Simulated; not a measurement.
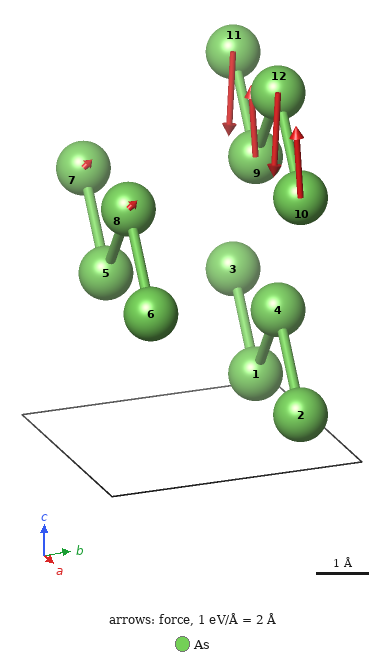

Starting geometry of a slab of composition As (cut from the Cmce phase) with the computed forces as red arrows. A ball-and-stick model of the cell of the calculation, outlined in the plane, without the vacuum, seen slightly off an axis.

Case: clean slab, lower half held. The slab is the (0 0 1) face of As. 6 atoms are held fixed.

Method: DFT PBE+D3(BJ), scalar-relativistic, plane waves, PAW. Settings: plane-wave cutoff 420 eV; k-point mesh 4 × 6 × 1; occupations gaussian; smearing width 0.1 eV; no spin polarisation; dipole correction; atoms relaxed in a fixed cell; force threshold 0.03 eV/Å; at most 70 steps.

### What follows when this structure is relaxed?

It isn't relaxed: the largest force vector, on As atoms, is 0.84 eV/Å. The final displacements have little in common with the starting forces (cosine between the two patterns 0.14). The largest moves, 1.48 Å, are those of As11 and As12. As11 goes at 68° to the normal (−c side). The lattice vectors keep their values. Among the contacts that change: As7–As11 3.670 → 2.537 Å, As5–As9 3.670 → 2.964 Å, As7–As10 2.486 → 2.662 Å, As5–As7 2.507 → 2.555 Å. Among the angles between lasting bonds that change: As8–As9–As11 97.4° → 108.8°, As3–As5–As7 97.4° → 88.7°, As5–As8–As9 97.4° → 100.1°. Over 11 accepted moves (12 points after the start) the energy falls by 0.657 eV per cell of the calculation. Largest force component: 0.84 eV/Å at the start, 0.019 eV/Å at the end. 1 step only repeated the SCF at the same geometry. The run took roughly 60 core-minutes on a shared host.
